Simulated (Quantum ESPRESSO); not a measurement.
# Ge: 7 runs along one coordinate

System: Ge (P6₃/mmc, 4 atoms in the cell).
Method: Kohn-Sham DFT of a periodic cell, r2SCAN, SG15 PBE 1.2, no spin polarisation (Quantum ESPRESSO 7.5).

The 7 runs differ only in the geometry, by an even scaling of the cell at fixed fractional positions. The structure derives from a Materials Project entry.

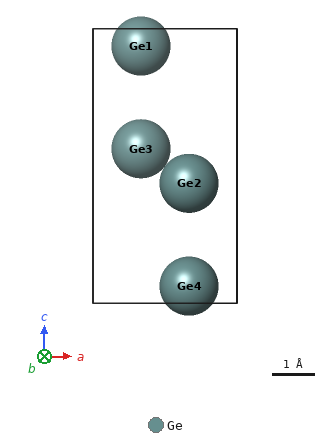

Figure 1. The structure of run 4 (spheres-only view of the cell of the calculation, along the b axis; atoms are numbered from 1 in the order of the input).

## Input of run 4
```
&CONTROL
  calculation = 'scf'
  prefix = 'pwscf'
  outdir = './tmp'
  pseudo_dir = './pseudo'
  tstress = .true.
  disk_io = 'nowf'
/
&SYSTEM
  ibrav = 0
  nat = 4
  ntyp = 1
  ecutwfc = 70
  nbnd = 38
  input_dft = 'r2scan'
  occupations = 'smearing'
  smearing = 'fd'
  degauss = 0.00367493
  nosym = .true.
  nr1 = 48
  nr2 = 48
  nr3 = 72
/
&ELECTRONS
  conv_thr = 1d-08
  electron_maxstep = 120
  mixing_beta = 0.5
/
ATOMIC_SPECIES
Ge    72.6300 Ge_ONCV_PBE-1.2.upf
CELL_PARAMETERS angstrom
   3.9975858431    0.0000000000    0.0000000000
  -1.9987929216    3.4620108940    0.0000000000
   0.0000000000    0.0000000000    6.5993779500
ATOMIC_POSITIONS crystal
Ge     0.3333333333    0.6666666667    0.9370987500
Ge     0.6666666667    0.3333333333    0.4370987500
Ge     0.3333333333    0.6666666667    0.5629012500
Ge     0.6666666667    0.3333333333    0.0629012500
K_POINTS automatic
3 3 2 0 0 0
```

Command:
```bash
OMP_NUM_THREADS=1 mpirun -n 4 pw.x -in pw.in > pw.out
```

Run 3 differs from it as follows:
```diff
-   3.9975858431    0.0000000000    0.0000000000
-  -1.9987929216    3.4620108940    0.0000000000
-   0.0000000000    0.0000000000    6.5993779500
+   3.9707555995    0.0000000000    0.0000000000
+  -1.9853777998    3.4387752215    0.0000000000
+   0.0000000000    0.0000000000    6.5550854883
```

## Results, with one run withheld

```csv
run,volume per atom (Å³),"free energy per atom, from the lowest run given (meV)",pressure (GPa),gap on the mesh (eV)
1,21.463,14.16,3.20,0.00
2,21.920,7.05,1.93,0.00
3,22.377,?,?,?
4,22.833,0.00,0.15,0.12
5,23.290,1.34,−1.12,0.17
6,23.747,6.13,−2.27,0.22
7,24.203,14.05,−3.31,0.23
```

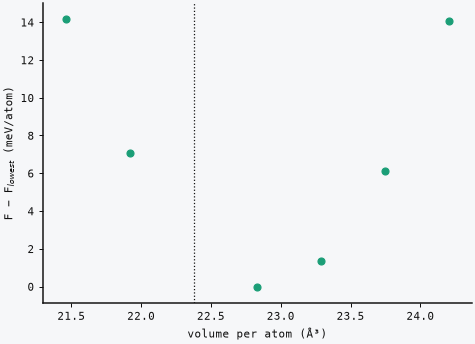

Figure 2. Free energy per atom of the runs given; the dotted line marks run 3.

Fit the runs given and predict run 3.

A cubic polynomial in V^(−2/3) (the Birch–Murnaghan form), fitted to the 6 runs given, misses them by at most 0.16 meV per atom. With x = V^(−2/3) − 0.12410 Å⁻², it reads F = 0.11835 + 81.489 x + 5.8615e+05 x² − 2.1295e+07 x³ (meV per atom). At run 3 it gives 2.10 meV per atom, and the run itself gives 2.27. The slope of the fit gives a pressure −dF/dV of 1.21 GPa there, and the run prints 1.33 GPa. The two needn't agree exactly: the fit is approximate, and the printed stress carries an error of its own. The fit has its minimum at 22.893 Å³ per atom, where V d²F/dV² gives 56.5 GPa. Cell shape and fractional positions are held, so this is the stiffness under even scaling; the relaxed bulk modulus wasn't computed. The gap on the mesh lies between 0.00 eV (run 1) and 0.23 eV (run 7); run 3 has 0.07 eV. These are gaps of this functional on this mesh, which can miss the band edges; they aren't the measured gap.

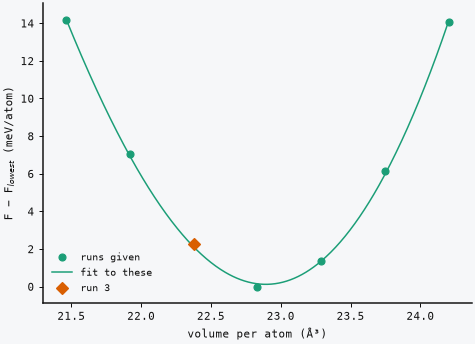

Figure 3. The fit and the withheld run.

## Some lines of the output (run 3)
```
[...]
     total energy              =    -562.61649421 Ry
     total energy              =    -562.65528726 Ry
     total energy              =    -562.65918400 Ry
     total energy              =    -562.66063846 Ry
     total energy              =    -562.66080201 Ry
     total energy              =    -562.66080970 Ry
     total energy              =    -562.66080996 Ry
     total energy              =    -562.66081035 Ry
     total energy              =    -562.66081039 Ry
     the Fermi energy is    11.0641 ev
!    total energy              =    -562.66081040 Ry
     The total energy is F=E-TS. E is the sum of the following terms:
     Computing stress (Cartesian axis) and pressure
          total   stress  (Ry/bohr**3)                   (kbar)     P=       13.28
```

Notes: Further notes kept with the run: potentials made for another functional. Points of doubt noted for this run: coarse mesh; potentials made for another functional. The k-point mesh may be coarse for a cell of this size, so the results may not be converged.

Timing: 7 timed runs behind this (r2SCAN single point; inputs of 4 atoms) needed 67 to 90 s of wall time each (median 80 s), on 4 MPI ranks of Intel Xeon Platinum 8259CL (Skylake/Cascade Lake). The hosts were shared with other jobs, which can slow a run.
